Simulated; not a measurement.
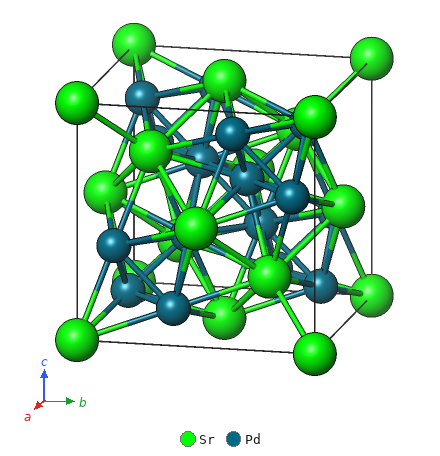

Ball-and-stick representation of a periodic structure, projected slightly off an axis. One conventional unit cell is framed, with atoms on its boundary repeated.

Cell parameters: a = 8.087 Å, b = 8.087 Å, c = 8.087 Å, α = 90.00°, β = 90.00°, γ = 90.00°.

Contacts drawn as bonds: Pd–Pd up to 3.20 Å, Pd–Sr up to 3.75 Å, Sr–Sr up to 3.84 Å (cut-off distances).

The composition is SrPd₂.

### Give the crystal system and centring.

Face-centred cubic.

### What lies around Pd?

Each Pd has six Sr and six Pd (about 3.4 Å to Sr, 2.9 Å to Pd).

### What extended units do the bonds make?

The bonds build a three-dimensional framework.

The cell started as a structure based on an entry of the Crystallography Open Database. The cell was then strained or its atoms displaced on purpose. It went into a calculation with the program.

At this level of theory the cell isn't at rest (stretched, at -4 GPa), so its distances can differ from those at equilibrium, the more so the softer the solid.

Timing: the PBE single point behind this (6 atoms in its input) needed 16 s of wall time on one thread of Arm Neoverse V1, with a peak memory of 0.44 GiB. The host was shared with other jobs. The program was a development build.
